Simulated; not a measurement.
**TiO2: 7 runs along one coordinate**

System: TiO2 (P4₂/mnm, 6 atoms in the cell).
Method: DFT PBE, scalar-relativistic, plane waves, PAW, PAW set soft_1, no spin polarisation.

The 7 runs differ only in the geometry, by a strain of the cell at fixed fractional positions. Against run 4, the strain is εxx = η and εyy = η. The structure derives from an entry of the Crystallography Open Database.

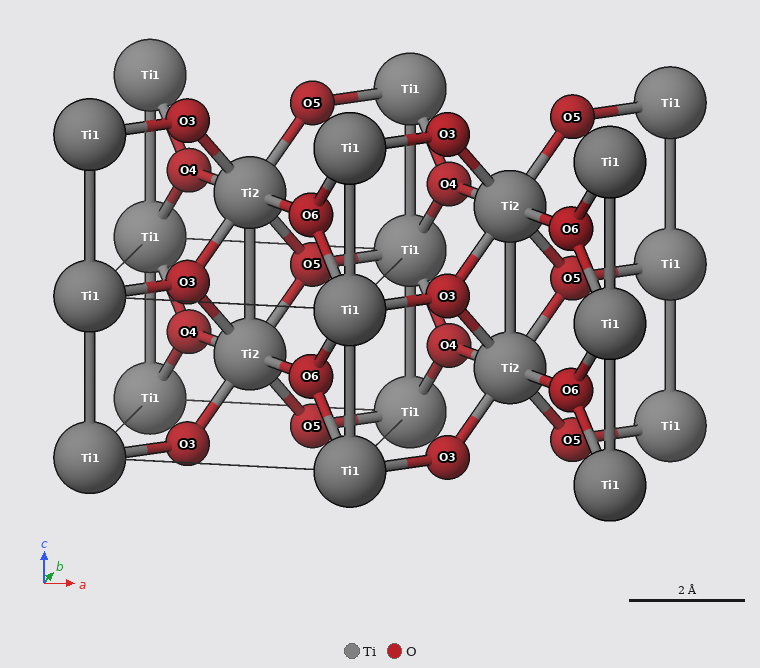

Figure 1. The structure of run 4 (ball-and-stick view of the cell of the calculation, repeated 2 × 1 × 2, seen slightly off an axis; atoms are numbered from 1 in the order of the input). An atom can appear more than once, as a periodic image.

### Input of run 4
```yaml
crystal:
  lattice:
    - [4.6433998178, 0.0, 0.0]
    - [0.0, 4.6433998178, 0.0]
    - [0.0, 0.0, 2.8848]
  atoms:
    - { symbol: Ti, position: [0.0, 0.0, 0.0] }
    - { symbol: Ti, position: [0.5, 0.5, 0.5] }
    - { symbol: O, position: [0.3050970583, 0.3050970583, 0.0] }
    - { symbol: O, position: [0.1949029417, 0.8050970583, 0.5] }
    - { symbol: O, position: [0.6949029417, 0.6949029417, 0.0] }
    - { symbol: O, position: [0.8050970583, 0.1949029417, 0.5] }
basis:
  ecutwfc: 520.0
kpoints:
  mp_grid: { grid: [6, 6, 10] }
hamiltonian:
  xc: pbe
  pseudopotentials: { kind: paw, paw: { folder: soft_1 } }
scf:
  occupations: { method: gaussian, width: 0.05 }
output:
  forces: true
  stress: true
  eigenvalues: true
```

Command:
```bash
dft run input.yaml --threads 2 --pin off --max-ram 4096MiB --backend cpu --events-out ev --progress --plain --runs-dir out
```

Run 6 differs from it as follows:
```diff
-    - [4.6433998178, 0.0, 0.0]
-    - [0.0, 4.6433998178, 0.0]
+    - [4.8601, 0.0, 0.0]
+    - [0.0, 4.8601, 0.0]
```

### Results, with one run withheld

```csv
run,strain parameter η (%),"free energy per atom, from the lowest run given (meV)",pressure (GPa),gap on the mesh (eV)
1,−6.9992,231.51,53.59,2.23
2,−4.6668,107.36,35.04,2.14
3,−2.3323,32.72,20.00,2.06
4,0.0000,0.00,7.89,1.99
5,2.3323,2.56,−1.83,1.92
6,4.6668,?,?,?
7,6.9992,92.16,−15.70,1.74
```

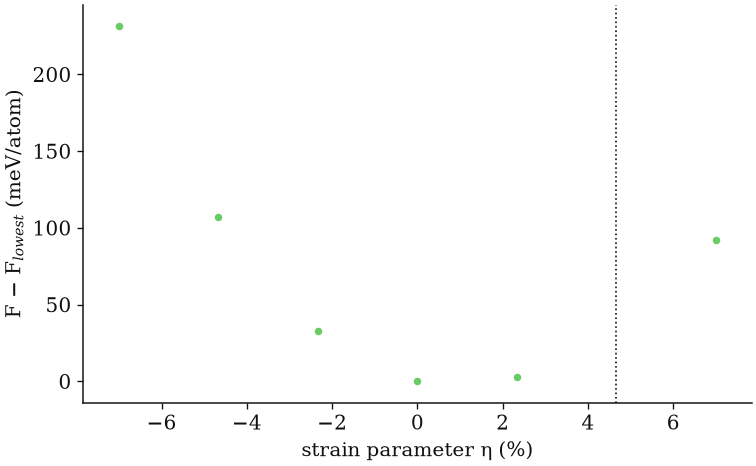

Figure 2. Free energy per atom of the runs given; the dotted line marks run 6.

What should run 6 give?

A cubic polynomial in the coordinate, fitted to the 6 runs given, misses them by at most 0.37 meV per atom. With x = η + 0.7778, it reads F = 6.345 − 11.215 x + 3.4997 x² − 0.082224 x³ (meV per atom). At run 6 it gives 35.76 meV per atom, and the run itself gives 34.88. The fit has its minimum at η = 0.9269 %. The gap on the mesh goes, without turning, from 2.23 eV in run 1 to 1.74 eV in run 7; run 6 has 1.84 eV. These are gaps of this functional on this mesh, which can miss the band edges; they aren't the measured gap.

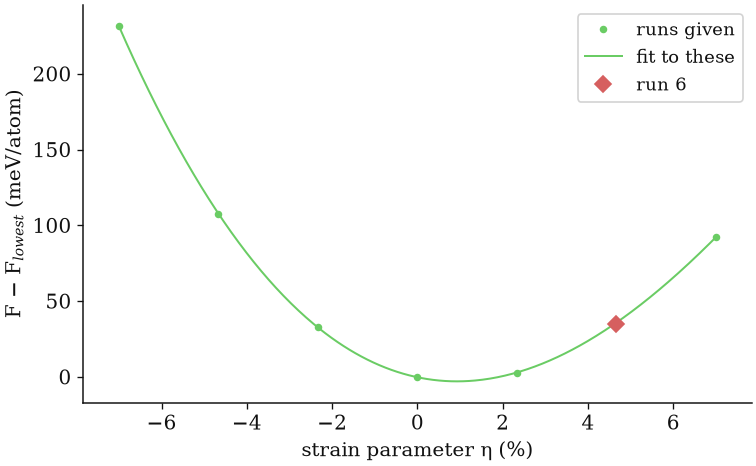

Figure 3. The fit and the withheld run.

### Output, shortened to warnings, some set-up lines, iterations and results (run 6)
```
Basis set: ecut = 520 eV, 1831 PW (Γ), exchange–correlation on 80×80×48 points (8 copies of the dense FFT grid, shifted against one another)
Symmetry: 16 space group operations
k-points: 60 of 360
Initial density: superposition of atomic densities (chi_scale 0.1, normalization cell, long waves kept (reshape's long-wave potential 0.00 eV rms))
[...]
SCF iter   1: F=—  HF=-7277.134341 eV  |F-HF|=—  |Δ(HF+E_count)|=         —  Δρ=5.16e-2  dr2=1.79e0  ethr=3.10e-3  ⟨swp⟩=4.9  Hψ=6165  notcnv=0
SCF iter   2: F=—  HF=-7277.055210 eV  |F-HF|=—  |Δ(HF+E_count)|=   7.91e-2  Δρ=3.06e-2  dr2=6.32e-1  ethr=3.10e-3  ⟨swp⟩=2.0  Hψ=2544  notcnv=0  defer=93
SCF iter   3: F=—  HF=-7277.040294 eV  |F-HF|=—  |Δ(HF+E_count)|=   1.49e-2  Δρ=5.74e-3  dr2=2.91e-2  ethr=1.32e-3  ⟨swp⟩=2.3  Hψ=2990  notcnv=0  defer=93
SCF iter   4: F=—  HF=-7277.049775 eV  |F-HF|=—  |Δ(HF+E_count)|=   9.48e-3  Δρ=2.00e-3  dr2=3.64e-3  ethr=6.06e-5  ⟨swp⟩=2.1  Hψ=2721  notcnv=0  defer=93
SCF iter   5: F=—  HF=-7277.052352 eV  |F-HF|=—  |Δ(HF+E_count)|=   2.58e-3  Δρ=6.01e-4  dr2=2.74e-4  ethr=7.58e-6  ⟨swp⟩=2.0  Hψ=2372  notcnv=0  defer=93
SCF iter   6: F=—  HF=-7277.052566 eV  |F-HF|=—  |Δ(HF+E_count)|=   2.14e-4  Δρ=1.70e-4  dr2=2.36e-5  ethr=5.72e-7  ⟨swp⟩=2.0  Hψ=2667  notcnv=0  defer=93
SCF iter   7: F=—  HF=-7277.052649 eV  |F-HF|=—  |Δ(HF+E_count)|=   8.30e-5  Δρ=4.13e-5  dr2=1.20e-6  ethr=4.91e-8  ⟨swp⟩=2.0  Hψ=2575  notcnv=0  defer=92
SCF iter   8: F=-7277.052650 eV  HF=-7277.052650 eV  |F-HF|=3.58e-8  |Δ(HF+E_count)|=   1.30e-6  Δρ=8.25e-6  dr2=3.48e-8  ethr=2.08e-10  ⟨swp⟩=7.7  Hψ=8506  notcnv=0
SCF 1 converged in 8 iterations: F = -7277.052650 eV  dr2 = 3.48e-8
SCF converged after 8 iterations
Free energy (F): -7277.052650 eV
Harris-Foulkes:  -7277.052650 eV  (|F-HF|=3.58e-8)
Internal energy: -7277.052650 eV  (E = F + TS)
E sigma→0 (E₀):  -7277.052650 eV
Fermi energy:    8.414540 eV
--- Per-component energies (eV) ---
  E_band       = -453.856606
  E_kinetic    = 1222.220556
  E_local      = -3399.505197  (includes V_loc(G=0)·N_el)
  E_nonlocal   = 322.118501
  E_hartree    = 1283.314950
  E_xc         = -518.043052
  E_vxc        = -655.363241  (∫ρ·V_xc dr)
  E_paw        = -2728.149990  (= ΣΔE_a)
  E_vpaw       = -509.955354  (= ΣTr[D̂ρ^β])
  E_aug_tail   = 0.000776  (compensation charges beyond the density's cutoff)
  E_ewald      = -3459.009194
  E_smearing   = -0.000000  (= −TS)
  E_closure    = 0.000000  (closes the sum)
  Σ components = -7277.052650   (vs F -7277.052650, Δ=0.00e0)
--- Forces (eV/Å), atoms counted from 1 ---
  atom   1  Ti     0.00000000    -0.00000000     0.00000000
  atom   2  Ti     0.00000000     0.00000000     0.00000000
  atom   3  O      0.34595264     0.34595264     0.00000000
  atom   4  O     -0.34595264     0.34595264     0.00000000
  atom   5  O     -0.34595264    -0.34595264     0.00000000
  atom   6  O      0.34595264    -0.34595264     0.00000000
  max |Σ_I F_I| component: 1.11e-16 eV/Å
--- Stress (GPa, compression-positive) ---
      -14.410170       0.000000       0.000000
        0.000000     -14.410170       0.000000
        0.000000       0.000000       0.072947
  P = ⅓ Tr σ = -9.5825 GPa (-95.825 kbar)
```

Timing: 7 timed runs behind this (PBE single point; inputs of 6 atoms) took 7.1 to 9.5 s of wall time each (median 8.3 s), on 2 threads of Arm Neoverse N1. The hosts were shared with other jobs. The program was a development build.
